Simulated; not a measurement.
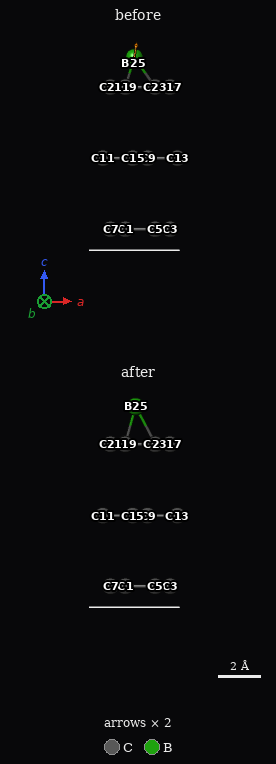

The structure of a slab of composition BC24 (cut from the Fmmm phase) before (top) and after (bottom) a constrained relaxation, at one scale. The orange arrows give the displacements, magnified 2 times.

Style: ball-and-stick. Shown: the 1 × 2 repeat of the cell, outlined in the plane, without the vacuum (origin shifted), along the b axis.

Case: B put near a bridge C-C site. The slab is the (0 0 1) face of C with B on it. 8 atoms are held fixed.

The calculation used an electronic-structure code, DFT PBE+D3(BJ), scalar-relativistic, plane waves, PAW. (plane-wave cutoff 420 eV; k-point mesh 6 × 6 × 1; occupations gaussian; smearing width 0.05 eV; collinear spin; dipole correction; atoms relaxed in a fixed cell; force threshold 0.02 eV/Å; at most 70 steps)

**Describe what moved and what it gained.**

The run was cut off at its time limit before the relaxation converged, so the last structure is only a point on the way. The energy falls by 0.564 eV per cell of the calculation in 5 accepted moves (6 points after the start). The largest force component goes from 3.2 to 0.077 eV/Å. The line search rejected the trial step at point 4 of the run, counted from 0. The B atom moves most: 0.42 Å at 24° to the normal (+c side). By element the largest moves are B 0.42 Å, C 0.03 Å. The lattice vectors keep their values. Among the contacts that change: B–C 1.921 → 2.314 Å, B–C 1.605 → 1.896 Å, B–C 1.842 → 2.081 Å, C–C 1.423 → 1.442 Å. Among the angles between lasting bonds that change: C–C–B 78.5° → 87.0°, C–C–B 117.7° → 110.1°. The program noted that the starting moments weren't kept. The run took 15 min on 4 threads of Arm Neoverse V1, on a shared host, peak memory 2 GiB.

Limits of the set-up: the periodic images lie only 4.9 Å apart, so the values are limited by the cell's size.
